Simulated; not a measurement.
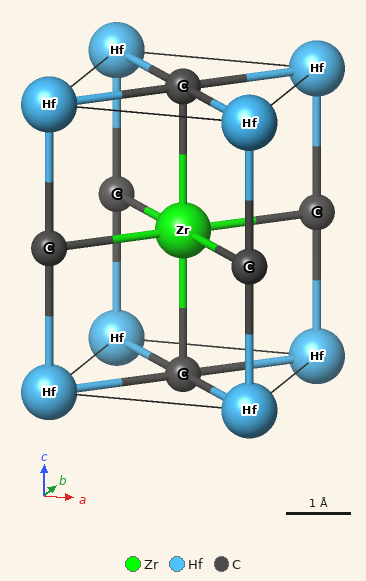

Normal modes of solid HfZrC₂, space group P4/mmm (No. 123), at the zone centre. Style: ball-and-stick. Shown: the cell of the calculation, slightly off an axis.

These are results of DFT PBE, scalar-relativistic, plane waves, PAW, not measurements.

Input file:
```yaml
crystal:
  lattice:
    - [3.3093944228, 0.0, 0.0]
    - [0.0, 3.3093944228, 0.0]
    - [0.0, 0.0, 4.68007641]
  atoms:
    - { symbol: Zr, position: [0.5, 0.5, 0.5] }
    - { symbol: Hf, position: [0.0, 0.0, 0.0] }
    - { symbol: C, position: [0.0, 0.0, 0.5] }
    - { symbol: C, position: [0.5, 0.5, 0.0] }
basis:
  ecutwfc: 420
kpoints:
  mp_grid: { grid: [14, 14, 10] }
hamiltonian:
  xc: pbe
scf:
  occupations: { method: fermi_dirac, width: 0.15 }
output:
  eigenvalues: true
phonons:
  method: dfpt
  eigenvectors: true
```

Launched with:
```bash
dft run input.yaml --threads 1 --pin off --max-ram 2560MiB --backend cpu --events-out ev --progress --plain --runs-dir out
```

The frequencies depend somewhat on the k-mesh and the smearing.

Which optical modes does it have, at what frequencies, and is it stable there?

The calculation's cell holds 4 atoms, so there are 9 optical modes, in 6 levels. The optical modes span 3E_u + 3A₂u. No level is unstable.

```tsv
level	symmetry	frequency (cm⁻¹)	activity
1	E_u	179	infrared-active
2	A₂u	227	infrared-active
3	E_u	423	infrared-active
4	A₂u	425	infrared-active
5	E_u	474	infrared-active
6	A₂u	552	infrared-active
```

The crystal is a metal, so free carriers screen the infrared response.

The modes drawn as arrows (one member of each degenerate set):

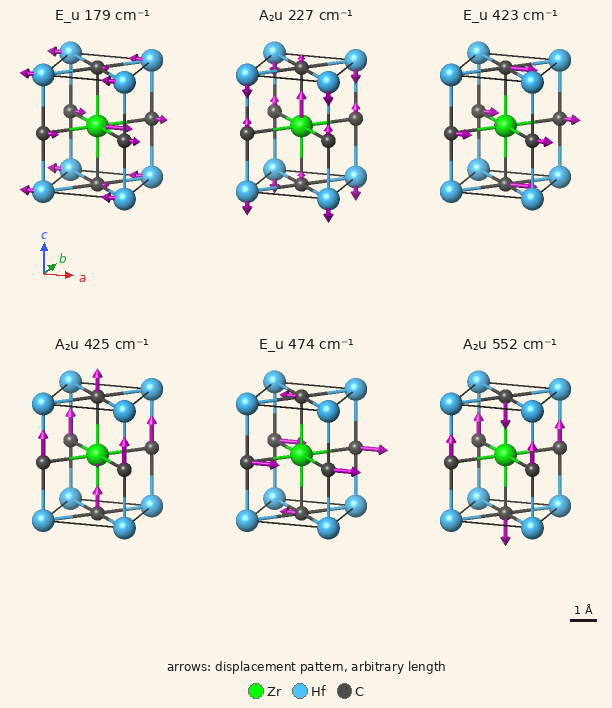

Time and hardware: the PBE phonon run behind this needed 13 min of wall time on one thread of Arm Neoverse V1, with a peak memory of 1.8 GiB. The host was shared, and the program was a development build.
